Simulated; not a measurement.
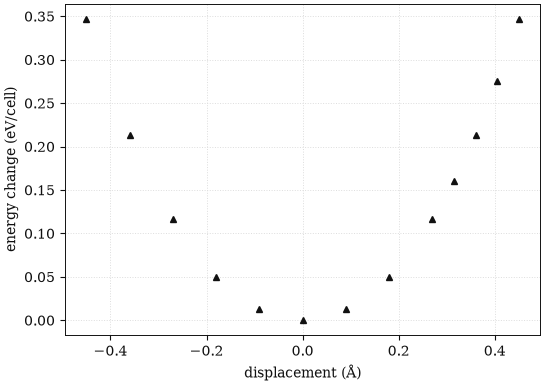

The plot gives the computed energy change against displacement for Cu₃Sn, space group Fm-3m (No. 225).

The given structure:
```
CELL_PARAMETERS angstrom
0.00000 3.02604 3.02604
3.02604 0.00000 3.02604
3.02604 3.02604 0.00000
ATOMIC_POSITIONS crystal
Cu 0.50000 0.50000 0.50000
Cu 0.75000 0.75000 0.75000
Cu 0.25000 0.25000 0.25000
Sn 0.00000 0.00000 0.00000
```

Method: one atom of a crystal moved along a line, all else fixed, by plane-wave density functional theory with PAW datasets, free energies less that of the undisturbed cell, pressure positive in compression; scalar-relativistic. Level: PBEsol, no spin polarisation.

- wave cutoff: 420 eV
- k mesh: 14×14×14
- occupations: Gaussian
- smearing width: 0.15 eV
- k shift: (0, 0, 0) (mesh steps)
- start: relaxed
- moved atom: 1
- direction: (1, 0, 0) (Cartesian unit vector)

The points at displacement −0.36, −0.18, 0.09, 0.27 and 0.45 follow from computed ones by symmetry.

From this curve and the settings, what does the calculation give for the force along the direction (sum over moved atoms) and pressure at the same points?

The force along the direction (sum over moved atoms) falls from 1.73 eV/Å at displacement −0.450 Å to −1.73 eV/Å at 0.450 Å, and changes sign near 0.000 Å. The pressure goes from 5.628 GPa at displacement −0.450 Å to 5.628 GPa at 0.450 Å, not monotonically, with a low of 0.142 GPa at 0.000 Å.

| displacement (Å) | force along the direction (sum over moved atoms) (eV/Å) | pressure (GPa) |
| --- | --- | --- |
| −0.450 | 1.73 | 5.628 |
| −0.360 | 1.27 | 3.615 |
| −0.270 | 0.90 | 2.080 |
| −0.180 | 0.57 | 0.998 |
| −0.090 | 0.28 | 0.355 |
| 0.000 | 0.00 | 0.142 |
| 0.090 | −0.28 | 0.355 |
| 0.180 | −0.57 | 0.998 |
| 0.270 | −0.90 | 2.080 |
| 0.315 | −1.08 | 2.790 |
| 0.360 | −1.27 | 3.615 |
| 0.405 | −1.49 | 4.560 |
| 0.450 | −1.73 | 5.628 |

Timing: 8 of the runs behind this (PBEsol single point; inputs of 4 atoms) needed 5.8 to 30 s of wall time each (median 23 s), on one thread of Intel Xeon 6975P-C (Granite Rapids). Launch command: `dft run input.yaml --threads 1 --pin off --max-ram 2560MiB --backend cpu --events-out ev --progress --plain --runs-dir out`. The hosts were shared with other jobs. The program was a development build.
